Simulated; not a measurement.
# InTe: a failed or faulty run and its cure

System: InTe (Fm-3m, 2 atoms in the cell).
Method of run A: DFT, PBE, plane waves, PAW, no spin polarisation.

The structure derives from an entry of the Crystallography Open Database. Some settings of this run were made unusual or wrong on purpose. Text and figures count atoms from 1; the logs count them from 0 in places.

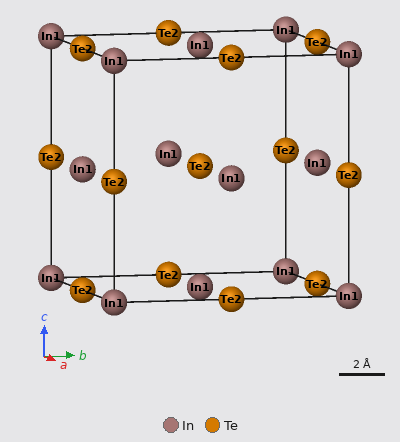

**Figure 1.** The structure as given in the input (ball-and-stick view of the cell 4 times as large as that of the calculation, set on its symmetry axes, seen slightly off an axis; atoms are numbered from 1 in the order of the input). An atom can appear more than once, as a periodic image.

### Input, run A
```yaml
crystal:
  lattice:
    - [0.0, 5.45185949, 5.45185949]
    - [5.45185949, 0.0, 5.45185949]
    - [5.45185949, 5.45185949, 0.0]
  atoms:
    - { symbol: In, position: [0.0, 0.0, 0.0] }
    - { symbol: Te, position: [0.5, 0.5, 0.5] }
basis:
  ecutwfc: 420
  ecutrho_ratio: 4
kpoints:
  mp_grid: { grid: [8, 8, 8] }
hamiltonian:
  xc: pbe
scf:
  occupations: { method: gaussian, width: 0.05 }
  max_iter: 50
output:
  forces: true
  stress: true
```

Launched with:
```bash
dft run input.yaml --threads 4 --pin off --max-ram 8192MiB --backend cpu --events-out ev --progress --plain --runs-dir out
```

Hardware: 4 threads of Arm Neoverse V2, 24 GiB of memory available, shared host.

### Output, shortened to warnings, some set-up lines, iterations and results (run A)
```
Basis set: ecut = 420 eV, 6303 PW (Γ), exchange–correlation on 108×108×108 points (8 copies of the dense FFT grid, shifted against one another)
Symmetry: 48 space group operations
k-points: 29 of 512
Initial density: superposition of atomic densities (neutral atoms: chi_scale 0, normalization atom), corrected by the library's trained network
[...]
SCF iter   1: F=—  HF=-12575.722163 eV  |F-HF|=—  |Δ(HF+E_count)|=         —  Δρ=1.14e-2  dr2=3.06e0  ethr=1.77e-3  ⟨swp⟩=7.2  Hψ=2820  notcnv=0
SCF iter   2: F=—  HF=-12574.641751 eV  |F-HF|=—  |Δ(HF+E_count)|=    1.08e0  Δρ=7.83e-3  dr2=1.19e0  ethr=1.77e-3  ⟨swp⟩=3.3  Hψ=1142  notcnv=0
SCF iter   3: F=—  HF=-12574.391752 eV  |F-HF|=—  |Δ(HF+E_count)|=   2.50e-1  Δρ=3.38e-3  dr2=7.95e-2  ethr=1.77e-3  ⟨swp⟩=3.0  Hψ=1082  notcnv=0
SCF iter   4: F=—  HF=-12574.421324 eV  |F-HF|=—  |Δ(HF+E_count)|=   2.96e-2  Δρ=3.06e-3  dr2=2.86e-2  ethr=2.74e-4  ⟨swp⟩=3.2  Hψ=1300  notcnv=0
SCF iter   5: F=—  HF=-12574.419183 eV  |F-HF|=—  |Δ(HF+E_count)|=   2.14e-3  Δρ=1.05e-3  dr2=1.75e-2  ethr=9.86e-5  ⟨swp⟩=3.1  Hψ=1060  notcnv=0
SCF iter   6: F=—  HF=-12574.421075 eV  |F-HF|=—  |Δ(HF+E_count)|=   1.89e-3  Δρ=1.05e-3  dr2=2.53e-2  ethr=6.04e-5  ⟨swp⟩=3.0  Hψ=853  notcnv=0
SCF iter   7: F=—  HF=-12574.416929 eV  |F-HF|=—  |Δ(HF+E_count)|=   4.15e-3  Δρ=8.22e-5  dr2=1.92e-5  ethr=6.04e-5  ⟨swp⟩=1.0  Hψ=776  notcnv=0
SCF iter   8: F=—  HF=-12574.417034 eV  |F-HF|=—  |Δ(HF+E_count)|=   1.05e-4  Δρ=9.65e-5  dr2=1.78e-4  ethr=6.63e-8  ⟨swp⟩=2.8  Hψ=1091  notcnv=0
SCF iter   9: F=—  HF=-12574.417022 eV  |F-HF|=—  |Δ(HF+E_count)|=   1.19e-5  Δρ=1.53e-5  dr2=8.69e-7  ethr=6.63e-8  ⟨swp⟩=2.0  Hψ=687  notcnv=0
SCF iter  10: F=-12574.417027 eV  HF=-12574.417027 eV  |F-HF|=9.71e-7  |Δ(HF+E_count)|=   4.60e-6  Δρ=6.99e-6  dr2=1.53e-7  ethr=1.12e-9  ⟨swp⟩=5.0  Hψ=1927  notcnv=0
SCF 1 converged in 10 iterations: F = -12574.417027 eV  dr2 = 1.53e-7
SCF converged after 10 iterations
Free energy (F): -12574.417027 eV
Harris-Foulkes:  -12574.417027 eV  (|F-HF|=9.71e-7)
Internal energy: -12574.379242 eV  (E = F + TS)
E sigma→0 (E₀):  -12574.398135 eV
Entropy (-TS):   -0.037786 eV (-18.893 meV/atom)
Fermi energy:    -1.874244 eV
--- Per-component energies (eV) ---
  E_band       = -594.953454
  E_kinetic    = 413.354308
  E_local      = -4427.764003  (includes V_loc(G=0)·N_el)
  E_nonlocal   = 55.343599
  E_hartree    = 2117.035668
  E_xc         = -335.473067
  E_vxc        = -196.804309  (∫ρ·V_xc dr)
  E_paw        = -8810.882755  (= ΣΔE_a)
  E_vpaw       = -673.159878  (= ΣTr[D̂ρ^β])
  E_aug_tail   = -0.000162  (compensation charges beyond the density's cutoff)
  E_ewald      = -1585.992830
  E_smearing   = -0.037786  (= −TS)
  E_closure    = -0.000000  (closes the sum)
  Σ components = -12574.417027   (vs F -12574.417027, Δ=0.00e0)
--- Forces (eV/Å), atoms counted from 1 ---
  atom   1  In    -0.00000000    -0.00000000     0.00000000
  atom   2  Te     0.00000000    -0.00000000     0.00000000
  max |Σ_I F_I| component: 4.32e-29 eV/Å
--- Stress (GPa, compression-positive) ---
       -0.841827       0.000000      -0.000000
        0.000000      -0.841827       0.000000
        0.000000       0.000000      -0.841827
  P = ⅓ Tr σ = -0.8418 GPa (-8.418 kbar)
```

### What went wrong, and how is the input to be mended?

A setting was made wrong on purpose: a lattice typed in bohr (`crystal.lattice`). Numbers in bohr are read as ångström, so the cell is 1.89 times too large and the atoms hardly bond. The program still converged; that alone doesn't make its numbers results for the intended system.

A run of the same system that converges differs from this input as follows (lines with − go, lines with + come):
```diff
-    - [0.0, 5.45185949, 5.45185949]
-    - [5.45185949, 0.0, 5.45185949]
-    - [5.45185949, 5.45185949, 0.0]
+    - [0.0, 2.8849998348, 2.8849998348]
+    - [2.8849998348, 0.0, 2.8849998348]
+    - [2.8849998348, 2.8849998348, 0.0]
-  max_iter: 50
+  eigenvalues: true
```

### Output, shortened to warnings, some set-up lines, iterations and results (run B)
```
Basis set: ecut = 420 eV, 941 PW (Γ), exchange–correlation on 60×60×60 points (8 copies of the dense FFT grid, shifted against one another)
Symmetry: 48 space group operations
k-points: 29 of 512
Initial density: superposition of atomic densities (neutral atoms: chi_scale 0, normalization atom), corrected by the library's trained network
[...]
SCF iter   1: F=—  HF=-12577.697014 eV  |F-HF|=—  |Δ(HF+E_count)|=         —  Δρ=1.48e-3  dr2=4.91e-4  ethr=1.77e-3  ⟨swp⟩=6.0  Hψ=2804  notcnv=0
SCF iter   2: F=—  HF=-12577.695522 eV  |F-HF|=—  |Δ(HF+E_count)|=   1.49e-3  Δρ=6.43e-4  dr2=2.18e-4  ethr=1.69e-6  ⟨swp⟩=2.4  Hψ=1244  notcnv=0
SCF iter   3: F=—  HF=-12577.695498 eV  |F-HF|=—  |Δ(HF+E_count)|=   2.39e-5  Δρ=3.12e-4  dr2=2.02e-5  ethr=7.52e-7  ⟨swp⟩=2.6  Hψ=926  notcnv=0
SCF iter   4: F=—  HF=-12577.695517 eV  |F-HF|=—  |Δ(HF+E_count)|=   1.89e-5  Δρ=1.38e-4  dr2=6.99e-6  ethr=6.98e-8  ⟨swp⟩=2.0  Hψ=672  notcnv=0  defer=1
SCF iter   5: F=—  HF=-12577.695514 eV  |F-HF|=—  |Δ(HF+E_count)|=   2.54e-6  Δρ=4.74e-5  dr2=7.73e-7  ethr=2.41e-8  ⟨swp⟩=2.0  Hψ=942  notcnv=0
SCF iter   6: F=-12577.695514 eV  HF=-12577.695514 eV  |F-HF|=4.20e-8  |Δ(HF+E_count)|=   3.16e-7  Δρ=1.05e-5  dr2=3.84e-8  ethr=3.45e-10  ⟨swp⟩=5.1  Hψ=2751  notcnv=0
SCF 1 converged in 6 iterations: F = -12577.695514 eV  dr2 = 3.84e-8
SCF converged after 6 iterations
Free energy (F): -12577.695514 eV
Harris-Foulkes:  -12577.695514 eV  (|F-HF|=4.20e-8)
Internal energy: -12577.691261 eV  (E = F + TS)
E sigma→0 (E₀):  -12577.693388 eV
Entropy (-TS):   -0.004253 eV (-2.126 meV/atom)
Fermi energy:    13.516597 eV
--- Per-component energies (eV) ---
  E_band       = -195.638383
  E_kinetic    = 429.234607
  E_local      = -2022.870333  (includes V_loc(G=0)·N_el)
  E_nonlocal   = 57.260928
  E_hartree    = 1115.152531
  E_xc         = -343.246989
  E_vxc        = -208.277708  (∫ρ·V_xc dr)
  E_paw        = -8816.129821  (= ΣΔE_a)
  E_vpaw       = -681.279480  (= ΣTr[D̂ρ^β])
  E_aug_tail   = -0.000137  (compensation charges beyond the density's cutoff)
  E_ewald      = -2997.092047
  E_smearing   = -0.004253  (= −TS)
  E_closure    = -0.000000  (closes the sum)
  Σ components = -12577.695514   (vs F -12577.695514, Δ=0.00e0)
--- Forces (eV/Å), atoms counted from 1 ---
  atom   1  In    -0.00000000     0.00000000     0.00000000
  atom   2  Te     0.00000000    -0.00000000     0.00000000
  max |Σ_I F_I| component: 2.66e-29 eV/Å
--- Stress (GPa, compression-positive) ---
       19.478695      -0.000000       0.000000
        0.000000      19.478695      -0.000000
        0.000000       0.000000      19.478695
  P = ⅓ Tr σ = 19.4787 GPa (194.787 kbar)
```

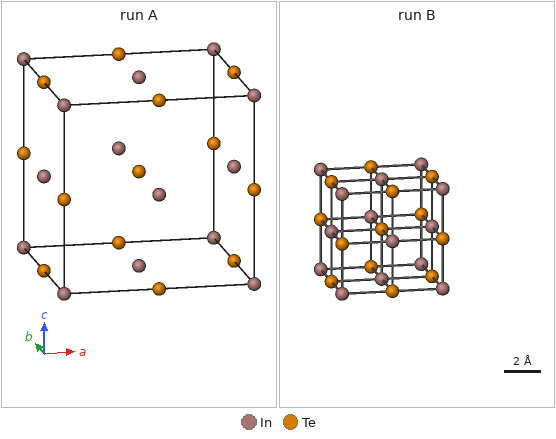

**Figure 2.** The two input geometries at one scale (ball-and-stick view of the cell 4 times as large as that of the calculation, set on its symmetry axes, seen slightly off an axis). The atoms keep their places relative to the cell (all moves are under 0.005 Å). Cell: a = b = c 10.904 → 5.770 Å (−47.1 %). Volume −85.2 %. Among the contacts that change: In–Te 5.452 → 2.885 Å.

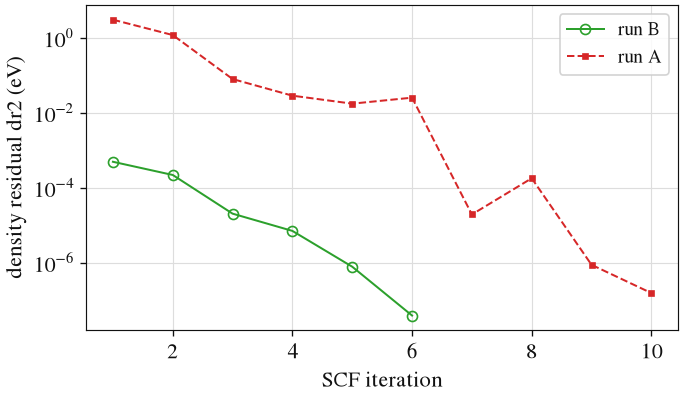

**Figure 3.** Convergence of the two runs: density residual dr2 against the SCF iteration. Run B takes 6 iterations in all, and run A takes 10.

### The two runs side by side

| quantity | run A | run B |
| --- | --- | --- |
| outcome | converged | converged |
| free energy per atom (eV) | −6287.2085 | −6288.8478 |
| energy per atom, smearing taken to zero (eV) | −6287.1991 | −6288.8467 |
| gap on the mesh (eV) | – | 0.00 |
| pressure (GPa) | −0.84 | 19.48 |
| volume per atom (Å³) | 162.04 | 24.01 |
| largest force (eV/Å) | 0.000 | 0.000 |
| SCF iterations | 10 | 6 |
| irreducible k-points | 29 | 29 |
| plane waves at Γ | 6303 | 941 |

With the same functional and potentials, run B lies 1639.2 meV per atom lower. The pressure goes from −0.84 to 19.48 GPa. The volume per atom goes from 162.04 to 24.01 Å³. The SCF takes 6 iterations against 10. The plane waves at Γ go from 6303 to 941.

Notes on run B: The cell is under a pressure of 19.5 GPa at this level, so it is not at its volume of zero pressure.

Cost: of two timed runs behind this (inputs of 2 atoms), the shorter took 0.48 s of wall time and the longer 2.3 s, on 4 threads of Arm Neoverse V2. Among them: PBE single point, 0.48 s. The machines were shared, so the times are rough. The program was a development build.
